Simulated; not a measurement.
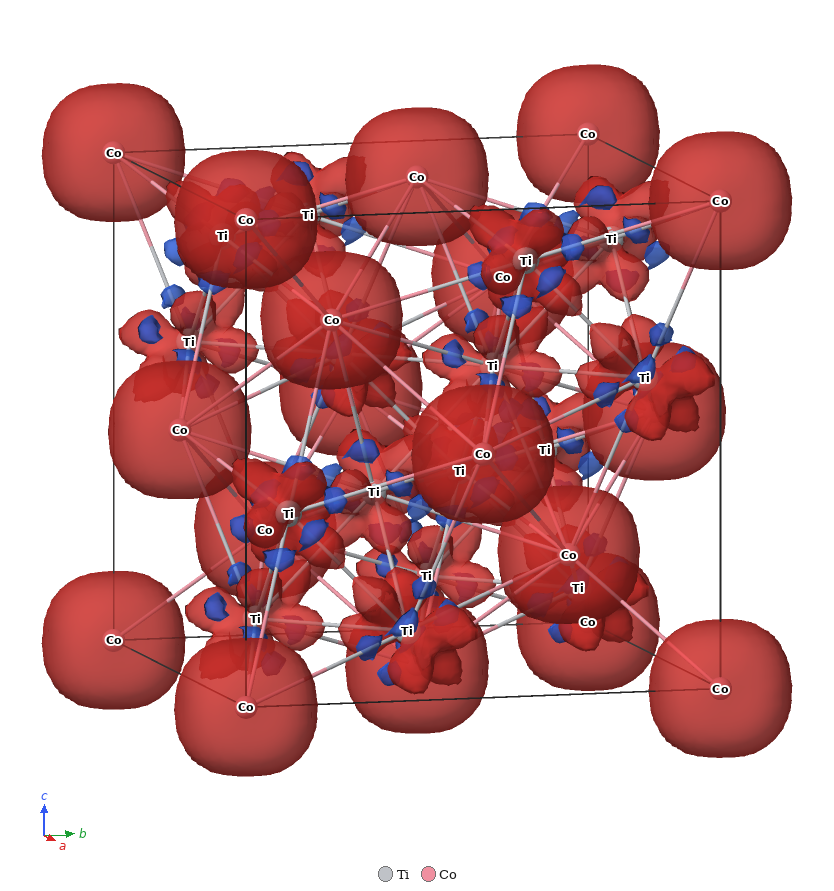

Ti2Co. Isosurfaces of the spin density at +0.015 (red) and −0.015 e/Å³ (blue), seen slightly off an axis. Sticks mark near contacts.

Space group Fd-3m; computed pressure about 3 GPa in this cell; spin-polarised.

The calculation used DFT PBEsol, scalar-relativistic, plane waves, PAW.

The density is the valence pseudo-density of a PAW calculation; it isn't the true density close to the nuclei.

```yaml
crystal:
  lattice:
    - [6.92136, 0.00000, 0.00000]
    - [0.00000, 6.92136, 0.00000]
    - [0.00000, 0.00000, 6.92136]
  atoms:
    - { symbol: Ti, position: [0.62500, 0.12500, 0.12500] }
    - { symbol: Ti, position: [0.12500, 0.62500, 0.12500] }
    - { symbol: Ti, position: [0.12500, 0.12500, 0.62500] }
    - { symbol: Ti, position: [0.62500, 0.62500, 0.62500] }
    - { symbol: Ti, position: [0.62500, 0.37500, 0.37500] }
    - { symbol: Ti, position: [0.12500, 0.87500, 0.37500] }
    - { symbol: Ti, position: [0.12500, 0.37500, 0.87500] }
    - { symbol: Ti, position: [0.62500, 0.87500, 0.87500] }
    - { symbol: Ti, position: [0.87500, 0.37500, 0.12500] }
    - { symbol: Ti, position: [0.37500, 0.87500, 0.12500] }
    - { symbol: Ti, position: [0.37500, 0.37500, 0.62500] }
    - { symbol: Ti, position: [0.87500, 0.87500, 0.62500] }
    - { symbol: Ti, position: [0.87500, 0.12500, 0.37500] }
    - { symbol: Ti, position: [0.37500, 0.62500, 0.37500] }
    - { symbol: Ti, position: [0.37500, 0.12500, 0.87500] }
    - { symbol: Ti, position: [0.87500, 0.62500, 0.87500] }
    - { symbol: Co, position: [0.00000, 0.00000, 0.00000] }
    - { symbol: Co, position: [0.50000, 0.50000, 0.00000] }
    - { symbol: Co, position: [0.50000, 0.00000, 0.50000] }
    - { symbol: Co, position: [0.00000, 0.50000, 0.50000] }
    - { symbol: Co, position: [0.25000, 0.25000, 0.25000] }
    - { symbol: Co, position: [0.75000, 0.75000, 0.25000] }
    - { symbol: Co, position: [0.75000, 0.25000, 0.75000] }
    - { symbol: Co, position: [0.25000, 0.75000, 0.75000] }
```

Question: Which atoms carry the moments, and with what signs?

Answer: The largest spin moments sit on Co: +0.9 μB (×8) in one cell of 24 atoms: parallel moments (a ferromagnetic arrangement) in this solution. The cell of the calculation (6 atoms) carries 1.7 μB of net spin moment.

Time and hardware: the run behind this (6 atoms in its input) took 1.9 min (wall time) on one thread of Intel Xeon Platinum 8488C (Sapphire Rapids), with a peak memory of 0.68 GiB. Launch command: `dft run input.yaml --threads 1 --pin off --max-ram 2560MiB --backend cpu --events-out ev --progress --plain --runs-dir out`. The host was shared, and the program was a development build.
